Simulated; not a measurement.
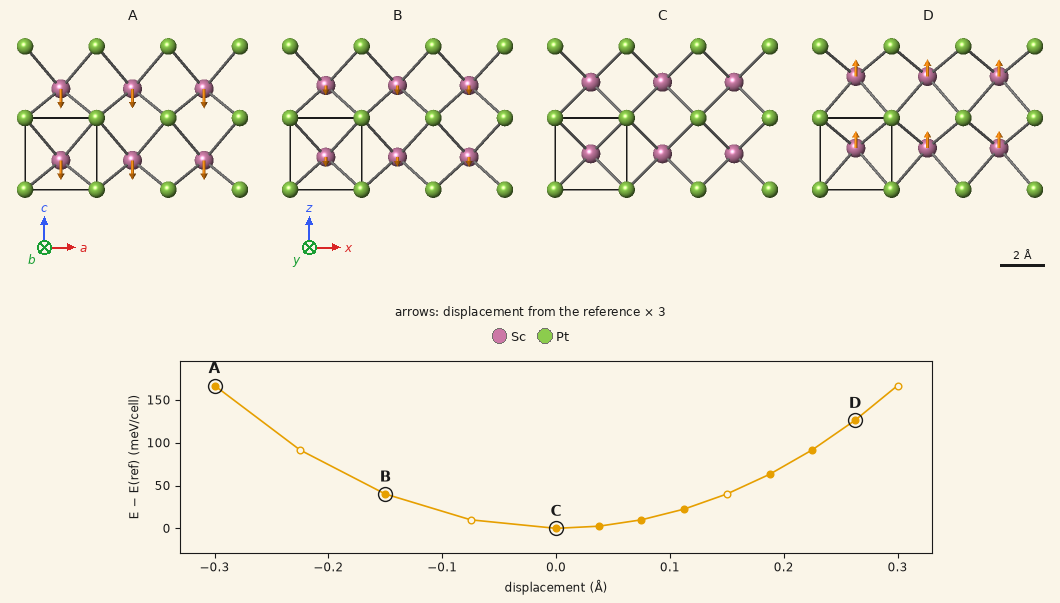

A scan of crystalline ScPt (Pm-3m): the whole Sc sublattice is shifted rigidly, along Cartesian [0 0 1], all else fixed. The lettered frames are marked on the plot. Hollow markers are points alike by symmetry, not computed again. Style: ball-and-stick. Shown: the cell of the calculation, repeated 3 × 2 × 2 with one cell outlined, along the b axis. Orange arrows: displacements from the reference.

Theory: DFT PBEsol, scalar-relativistic, plane waves, PAW. Settings: plane-wave cutoff 420 eV; k-point mesh 14 × 14 × 14; occupations gaussian; smearing width 0.15 eV; no spin polarisation. Energies (free energies at the smearing named) are counted from the cell as listed in its source, which wasn't relaxed.

Question: Describe the profile.

Answer: Of the computed points the lowest is at the displacement 0.00 Å, 0.0 meV/cell. At the ends of the scan the energy is 166.8 meV/cell (−0.30 Å) and 166.8 meV/cell (0.30 Å). A fit over the points gives a curvature at zero of about 3.5 eV/Å² per cell. The well is symmetric. At the highest point the shortest interatomic distance is 2.67 Å, against 2.83 Å in the reference. The distortion takes the space group from Pm-3m to P4mm.

The computed points:

```csv
displacement (Å),E − E(ref) (meV/cell)
−0.3000,166.8
−0.2250,91.6
−0.1500,40.1
−0.0750,10.0
0.0000,0.0
0.0375,2.5
0.0750,10.0
0.1125,22.5
0.1500,40.1
0.1875,63.1
0.2250,91.6
0.2625,126.1
0.3000,166.8
```

Points that are alike by symmetry were computed once.

Cost: 9 of the runs behind this (PBEsol single point; inputs of 2 atoms) took 4.8 to 18 s of wall time each (median 12 s), on one thread of Arm Neoverse V1 or Arm Neoverse V2. Launch command: `dft run input.yaml --threads 1 --pin off --max-ram 2560MiB --backend cpu --events-out ev --progress --plain --runs-dir out`. The hosts were shared, and the program was a development build.
